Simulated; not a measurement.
Take the following structure.

```yaml
crystal:
  lattice:
    - [4.25297, -0.03963, 0.08120]
    - [-0.03963, 4.22236, -0.03963]
    - [0.08120, -0.03963, 4.25297]
  atoms:
    - { symbol: Ti, position: [0.00000, 0.00000, 0.00000] }
    - { symbol: Ti, position: [0.50000, 0.50000, 0.00000] }
    - { symbol: Ti, position: [0.50000, 0.00000, 0.50000] }
    - { symbol: Ti, position: [0.00000, 0.50000, 0.50000] }
```

Question: Characterise the structure given above.

Answer: The element is titanium. Strictly the space group is C2/m (No. 12, within 0.01 Å). It is a distorted form of a face-centred cubic structure, space group Fm-3m (No. 225) within 0.25 Å: face-centred cubic (Cu type). The cell holds four atoms. Around each Ti lie twelve Ti in a cuboctahedral arrangement at 2.95 to 3.06 Å. The bonds build a three-dimensional framework.

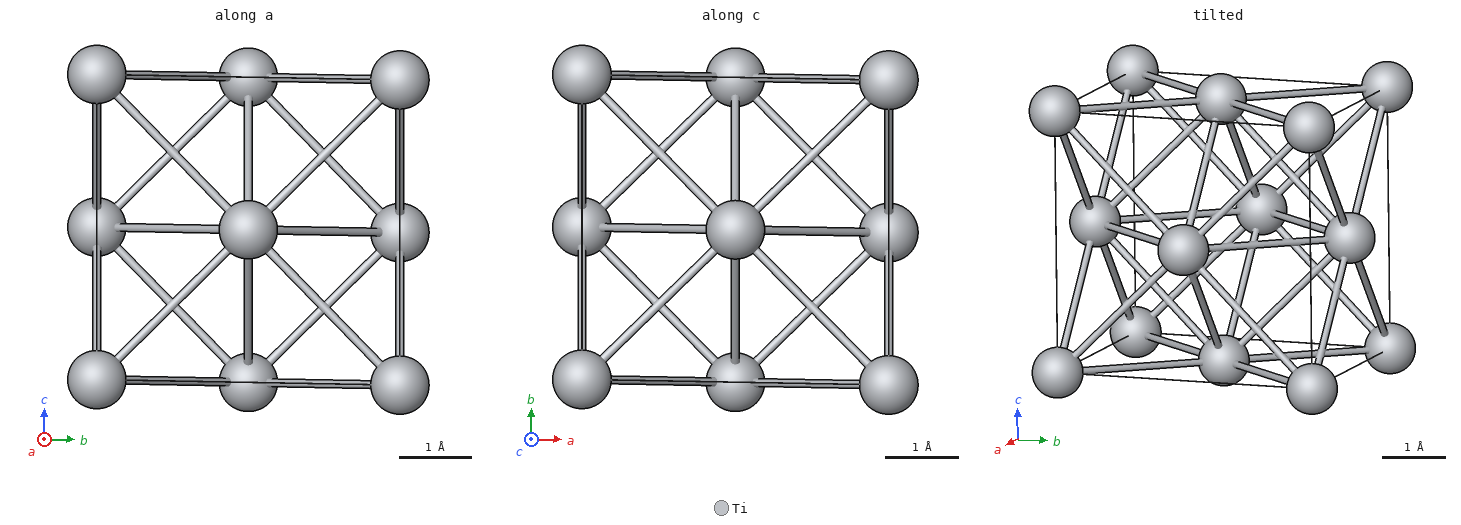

The crystal in a ball-and-stick representation, seen along the a axis, along the c axis and slightly off an axis. The drawn cell (a repeat of the simulation cell) is drawn as a box. Colours: titanium light grey.

Starting structure: a structure as deposited in the Crystallography Open Database. The cell was then strained or its atoms displaced on purpose. It went into a calculation with the program.

At this level of theory the cell isn't at rest (stretched, at -12 GPa), so its distances can differ from those at equilibrium, the more so the softer the solid.

Run time: the PBEsol single point behind this took 25 s on one thread (processor not recorded). The command was `dft run input.yaml --threads 1 --pin off --max-ram 1331MiB --backend cpu --events-out ev --progress --plain --runs-dir out`. The program was a development build.
